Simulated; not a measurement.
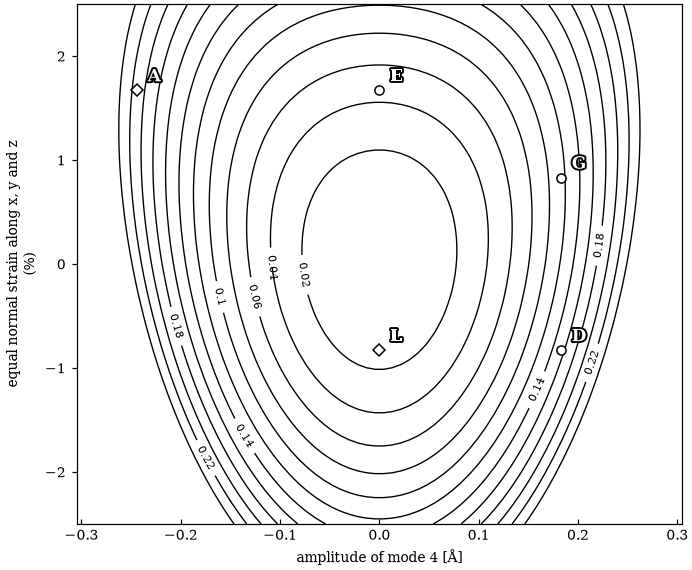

SiRu (Pm-3m, No. 221; 2 atoms in the cell). The energy is mapped over a normal mode and a strain (zone-centre modes of the 2-atom cell of this scan) (x, y and z along the cube axes). First axis: amplitude of mode 4 (221 cm⁻¹), largest displacement in the unstrained cell. Second axis: equal normal strain along x, y and z. Nothing is relaxed (the pattern is fixed in fractional coordinates). The scan uses an 11 × 7 grid; 42 points were computed and 35 follow by symmetry. Points are written as (first, second). All energies are given in eV per cell relative to the lowest grid point. Method: DFT PBE, scalar-relativistic, plane waves, PAW. Settings: cutoff 420 eV, k-mesh 16×16×16, gaussian smearing 0.15 eV, no spin polarisation.

In the figure: contour lines labelled in eV (none above 0.24), lettered points. Between grid points the surface is interpolated.

Q: Is A the lowest point of the computed grid?

A: No. A lies 0.212 eV above the lowest grid point, which is at (0.000 Å, 0.00 %).

Q: What kind of point is each of A, D, E, G: minimum, saddle, maximum or slope?

A: A: on a slope; D: on a slope; E: on a slope; G: on a slope. (In these two coordinates alone; a stationary point may lie a little off the grid point.)

Run time: the run behind this (2 atoms in its input) took 7.4 min of wall time on one thread of Arm Neoverse V1. The command was `dft run input.yaml --threads 1 --pin off --max-ram 2048MiB --backend cpu --events-out ev --progress --plain --runs-dir out`. The host was shared with other jobs. The program was a development build.
